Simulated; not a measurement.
## Si: 5 runs along one coordinate

System: Si (2 atoms in the cell).
Method: Kohn-Sham DFT of a periodic cell, LDA, built-in PAW, no spin polarisation.

The 5 runs differ only in the geometry, by an even scaling of the cell at fixed fractional positions. The structure derives from a Materials Project entry.

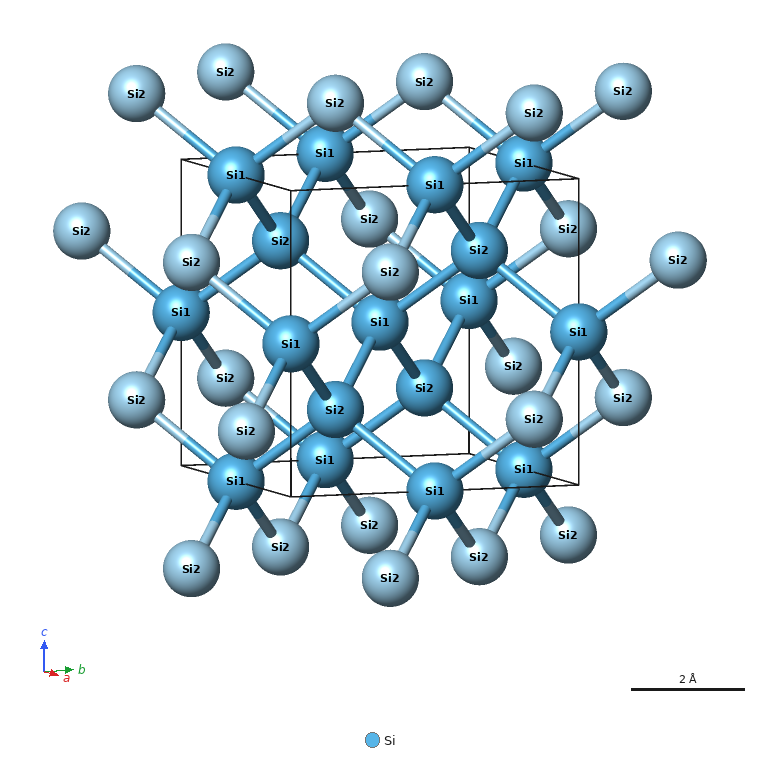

Figure 1. The structure of run 3 (ball-and-stick view of the cell 4 times as large as that of the calculation, set on its symmetry axes, seen slightly off an axis; neighbours outside the cell are drawn fainter; atoms are numbered from 1 in the order of the input).

## Input of run 3
```yaml
crystal:
  lattice:
    - [0.0, 2.7398772164, 2.7398772164]
    - [2.7398772164, 0.0, 2.7398772164]
    - [2.7398772164, 2.7398772164, 0.0]
  atoms:
    - { symbol: Si, position: [0.5, 0.5, 0.5] }
    - { symbol: Si, position: [0.75, 0.75, 0.75] }
hamiltonian:
  xc: lda
  pseudopotentials: { kind: paw }
kpoints:
  mp_grid: { grid: [8, 8, 8] }
scf:
  occupations: { method: fermi_dirac, width: 0.05 }
output:
  forces: true
  stress: true
  eigenvalues: true
```

Command:
```bash
dft run input.yaml --threads 2 --pin off --max-ram 5632MiB --backend cpu --events-out ev --progress --plain --runs-dir out
```

Lattice vectors (Å) and fractional positions of run 3:
```
   0.000000    2.739877    2.739877
   2.739877    0.000000    2.739877
   2.739877    2.739877    0.000000
Si  0.500000  0.500000  0.500000
Si  0.750000  0.750000  0.750000
```

Run 2 differs from it as follows:
```diff
-    - [0.0, 2.7398772164, 2.7398772164]
-    - [2.7398772164, 0.0, 2.7398772164]
-    - [2.7398772164, 2.7398772164, 0.0]
+    - [0.0, 2.7035831784, 2.7035831784]
+    - [2.7035831784, 0.0, 2.7035831784]
+    - [2.7035831784, 2.7035831784, 0.0]
```

## Results, with one run withheld

| run | volume per atom (Å³) | free energy per atom, from the lowest run given (meV) | pressure (GPa) | gap on the mesh (eV) |
| --- | --- | --- | --- | --- |
| 1 | 19.358 | 0.00 | 1.79 | 0.46 |
| 2 | 19.761 | ? | ? | ? |
| 3 | 20.568 | 8.61 | −3.77 | 0.56 |
| 4 | 20.971 | 20.02 | −5.26 | 0.58 |
| 5 | 21.375 | 34.96 | −6.59 | 0.61 |

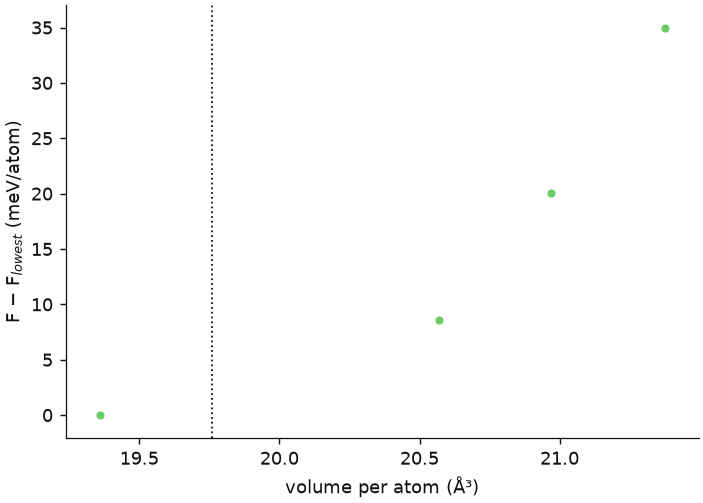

Figure 2. Free energy per atom of the runs given; the dotted line marks run 2.

What should run 2 give?

A quadratic polynomial in V^(−2/3) (the Birch–Murnaghan form), fitted to the 4 runs given, misses them by at most 0.03 meV per atom. With x = V^(−2/3) − 0.13331 Å⁻², it reads F = 8.094 − 5294.4 x + 7.032e+05 x² (meV per atom). At run 2 it gives −1.82 meV per atom, and the run itself gives −1.87. The slope of the fit gives a pressure −dF/dV of −0.27 GPa there, and the run prints −0.27 GPa. The fit has its minimum at 19.704 Å³ per atom, where V d²F/dV² gives 95.5 GPa: the bulk modulus at this level, since symmetry fixes the shape and the positions. The gap on the mesh goes, without turning, from 0.46 eV in run 1 to 0.61 eV in run 5; run 2 has 0.50 eV. These are gaps of this functional on this mesh, which can miss the band edges; they aren't the measured gap.

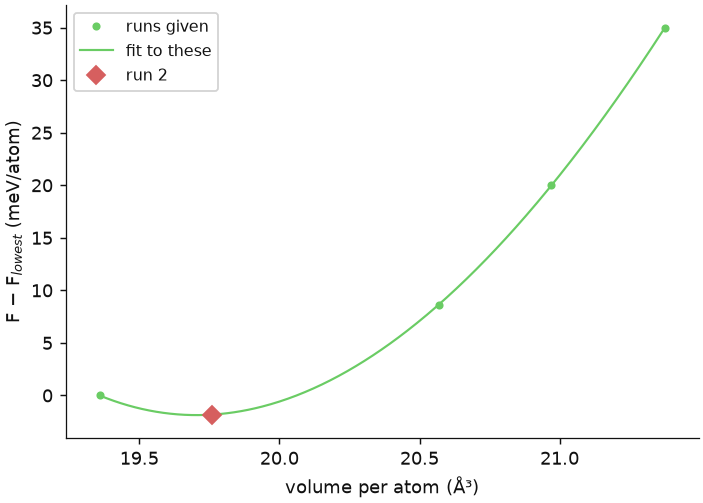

Figure 3. The fit and the withheld run.

## Output, shortened to warnings, some set-up lines, iterations and results (run 2)
```
Basis set: ecut = 420 eV, 749 PW (Γ)
Symmetry: 48 space group operations
k-points: 29 of 512
Initial density: superposition of atomic densities (neutral atoms: chi_scale 0, normalization atom), corrected by the library's trained network
[...]
SCF iter   1: F=—  HF=-1217.293053 eV  |F-HF|=—  |Δ(HF+E_count)|=         —  Δρ=4.18e-3  dr2=4.08e-3  ethr=1.77e-3  ⟨swp⟩=5.9  Hψ=2052  notcnv=0
SCF iter   2: F=—  HF=-1217.292455 eV  |F-HF|=—  |Δ(HF+E_count)|=   5.98e-4  Δρ=1.93e-3  dr2=8.52e-4  ethr=5.10e-5  ⟨swp⟩=1.6  Hψ=500  notcnv=0
SCF iter   3: F=—  HF=-1217.292288 eV  |F-HF|=—  |Δ(HF+E_count)|=   1.67e-4  Δρ=8.86e-5  dr2=2.69e-6  ethr=1.06e-5  ⟨swp⟩=1.4  Hψ=280  notcnv=0
SCF iter   4: F=—  HF=-1217.292289 eV  |F-HF|=—  |Δ(HF+E_count)|=   6.15e-7  Δρ=2.39e-5  dr2=2.41e-7  ethr=3.36e-8  ⟨swp⟩=2.1  Hψ=351  notcnv=0
SCF iter   5: F=-1217.292289 eV  HF=-1217.292289 eV  |F-HF|=5.95e-9  |Δ(HF+E_count)|=   8.42e-8  Δρ=6.79e-6  dr2=1.37e-8  ethr=3.01e-9  ⟨swp⟩=2.0  Hψ=348  notcnv=0
SCF iter   6: F=-1217.292289 eV  HF=-1217.292289 eV  |F-HF|=6.82e-13  |Δ(HF+E_count)|=   4.06e-9  Δρ=1.84e-7  dr2=6.46e-12  ethr=1.72e-10  ⟨swp⟩=2.1  Hψ=808  notcnv=0
SCF 1 converged in 6 iterations: F = -1217.292289 eV  dr2 = 6.46e-12
SCF converged after 6 iterations
Free energy (F): -1217.292289 eV
Harris-Foulkes:  -1217.292289 eV  (|F-HF|=6.82e-13)
Internal energy: -1217.292209 eV  (E = F + TS)
E sigma→0 (E₀):  -1217.292249 eV
Entropy (-TS):   -0.000080 eV (-0.040 meV/atom)
Fermi energy:    6.416086 eV
--- Per-component energies (eV) ---
  E_band       = 8.630748
  E_kinetic    = 81.391008
  E_local      = -56.105895  (includes V_loc(G=0)·N_el)
  E_nonlocal   = 54.221258
  E_hartree    = 14.732476
  E_xc         = -109.815397
  E_vxc        = -94.519537  (∫ρ·V_xc dr)
  E_paw        = -972.357880  (= ΣΔE_a)
  E_vpaw       = -5.821047  (= ΣTr[D̂ρ^β])
  E_aug_tail   = 0.000011  (compensation charges beyond the density's cutoff)
  E_ewald      = -229.526453
  E_core_change = 0.168661  (= ΣΔE_core)
  E_smearing   = -0.000080  (= −TS)
  E_closure    = 0.000000  (closes the sum)
  Σ components = -1217.292289   (vs F -1217.292289, Δ=0.00e0)
--- Forces (eV/Å), atoms counted from 1 ---
  atom   1  Si    -0.00000000     0.00000000    -0.00000000
  atom   2  Si     0.00000000    -0.00000000    -0.00000000
  max |Σ_I F_I| component: 1.62e-17 eV/Å
--- Stress (GPa, compression-positive) ---
       -0.267725      -0.000000       0.000000
       -0.000000      -0.267725      -0.000000
        0.000000      -0.000000      -0.267725
  P = ⅓ Tr σ = -0.2677 GPa (-2.677 kbar)
```

Timing: 5 timed runs behind this (LDA single point; inputs of 2 atoms) took 0.42 to 0.52 s of wall time each (median 0.43 s), on 2 threads of Intel Xeon Platinum 8488C (Sapphire Rapids). The hosts were shared, so the times are rough. The program was a development build.
